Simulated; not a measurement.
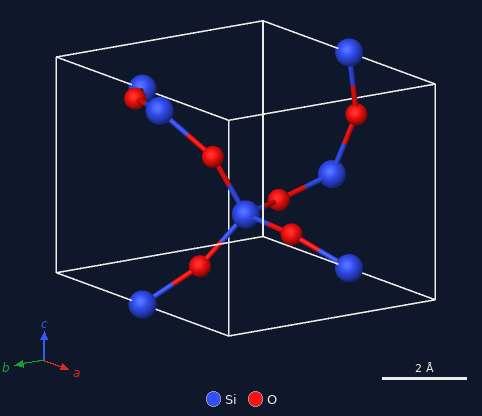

The image is a ball-and-stick drawing of a crystal, viewed from a general direction. The lines enclose the conventional unit cell; boundary atoms appear with their images.

SiO2, space group P6_222 (No. 180), a = 5.31 Å, b = 5.31 Å, c = 5.81 Å, α = 90.00°, β = 90.00°, γ = 120.00°.

Results below were computed with an electronic-structure code, DFT PBE, scalar-relativistic, plane waves, PAW; the settings were an energy cutoff of 420 eV, k-point mesh 6×6×4, Gaussian smearing of 0.05 eV, no spin polarisation.

> Predict the gap.

An insulator at this level, with a gap of 4.57 eV on the k-mesh (the true edges may lie between mesh points, so the gap can be somewhat smaller).

> What is the pressure at this volume?

The computed pressure is -16.0 GPa (stretched: it would shrink).

The initial geometry was a measured structure from the Crystallography Open Database. The cell was then strained or its atoms displaced on purpose. It was run through an electronic-structure code as a DFT input.

At this level of theory the run's own cell isn't at rest (stretched, at -16 GPa and force components up to 0.7 eV/Å), so its distances can differ from those at equilibrium, the more so the softer the solid.

Timing: the PBE single point behind this (9 atoms in its input) took 2.8 s (wall time) on 2 threads of Intel Xeon at 2.6 GHz (Ice Lake), with a peak memory of 0.4 GiB. Command: `dft run input.yaml --threads 2 --pin off --max-ram 5120MiB --backend cpu --events-out ev --progress --plain --runs-dir out`. The host was shared, and the program was a development build.
